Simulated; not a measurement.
System: ScAl₃, space group Pm-3m (No. 221).

Starting cell:
```
CELL_PARAMETERS angstrom
4.07130 0.00000 0.00000
0.00000 4.07130 0.00000
0.00000 0.00000 4.07130
ATOMIC_POSITIONS crystal
Sc 0.00000 0.00000 0.00000
Al 0.50000 0.00000 0.50000
Al 0.00000 0.50000 0.50000
Al 0.50000 0.50000 0.00000
```

How it was computed, with an electronic-structure code: energy, stress and cell of a relaxed crystal along a series of strains, atoms and what the cell freedom names relaxed within the symmetry; stress is positive in compression; plane waves with PAW datasets, Γ-centred k mesh; energies extrapolated to zero smearing. Level: PBEsol, no spin polarisation.

wave cutoff 420 eV; k mesh 14×14×14; occupations Gaussian; smearing width 0.1 eV; strain kind isotropic; cell freedom cell held, all vectors scaled.

The stress yy equals the stress xx; the stress zz equals the stress xx.

Describe the result: the energy change, volume change and stress xx against strain. The strain takes the values −6, −4, −2, 0, 2, 4, 6 %.

The energy rises on both sides of the starting structure, which is therefore a minimum along this path. The energy change is 189 meV/atom at strain −6 % and 130 meV/atom at 6 %; the lowest computed point is at strain 0 % (0 meV/atom), in a single well. The volume change rises from −16.94 % at strain −6 % to 19.10 % at 6 %. The stress xx falls from 24.69 GPa at strain −6 % to −11.09 GPa at 6 %, and changes sign near 0 %. The solid is metallic at every point.

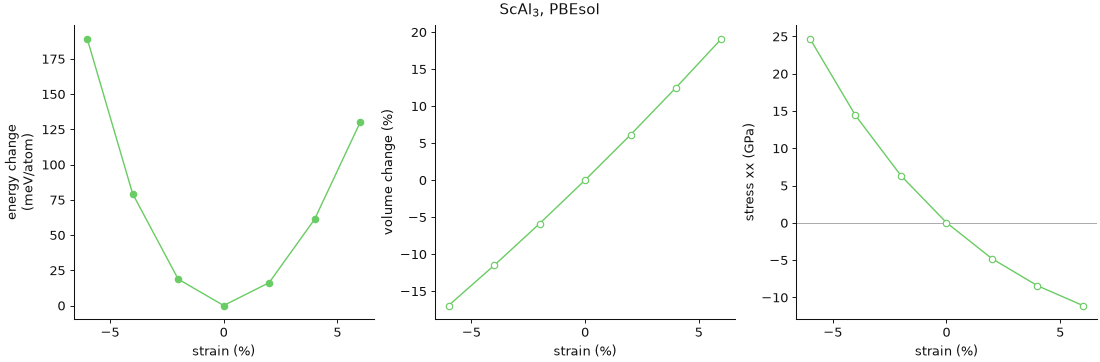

Timing: 7 timed runs behind this (PBEsol single point; inputs of 4 atoms) needed 4.9 to 8.7 s of wall time each (median 6.2 s), on one thread of AMD EPYC 7R43 (Zen 3) or Arm Neoverse V2. Launch command: `dft run input.yaml --threads 1 --pin off --max-ram 2560MiB --backend cpu --events-out ev --progress --plain --runs-dir out`. The hosts were shared with other jobs. The program was a development build.
